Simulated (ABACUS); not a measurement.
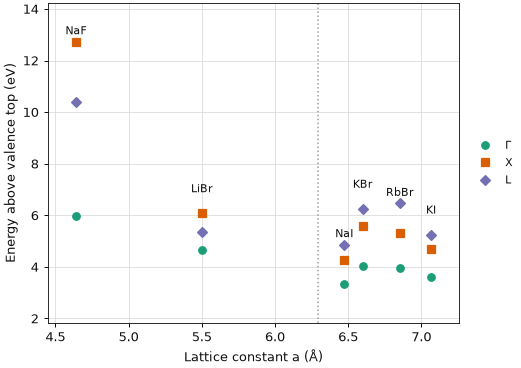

Lowest conduction level at each named k point, counted from the valence-band top at Γ, for seven rocksalt crystals against the lattice constant, each in its database cell. All by ABACUS with LDA, without spin-orbit coupling, no moments; potentials: PseudoDojo NC SR 0.4.1 LDA stringent (NaF and NaI); PseudoDojo NC SR 0.4.1 LDA standard (LiBr and KCl); GBRV ultrasoft 1.5 LDA (KBr, RbBr and KI).

```csv
compound,a (Å),k mesh,Γ (eV),X (eV),L (eV)
NaF,4.640,8×8×8,5.96,12.73,10.39
LiBr,5.501,6×6×6,4.64,6.07,5.35
NaI,6.473,6×6×6,3.33,4.27,4.86
KBr,6.600,6×6×6,4.03,5.57,6.24
RbBr,6.854,6×6×6,3.95,5.31,6.46
KI,7.066,6×6×6,3.60,4.70,5.25
```

Question: KCl (a = 6.293 Å, dotted line) is left out. Estimate its value at Γ.

Answer: A straight line through the other values at Γ gives 4.16 eV. The run gives 4.74 eV at Γ, 6.17 eV at X and 7.17 eV at L, so the line misses by 0.59 eV: a straight line in the lattice constant doesn't capture this level.

Question: With the valence top at Γ, which of these have their lowest conduction level there too?

Answer: NaF, LiBr, KCl, NaI, KBr, RbBr and KI (direct among these points).

LDA, GGA and most meta-GGA functionals understate gaps. Spin-orbit coupling is left out, which matters for I and Br. The cells are as the databases list them, so they lie at different pressures for this functional.

Timing: 7 timed runs behind this (LDA band structure; inputs of 2 atoms) took 3.3 to 57 s of wall time each (median 7.8 s), on 4 MPI ranks of various AMD EPYC and Intel Xeon processors. Launch command of the longest: `OMP_NUM_THREADS=1 mpirun -np 4 abacus > log`. The hosts were shared with other jobs.
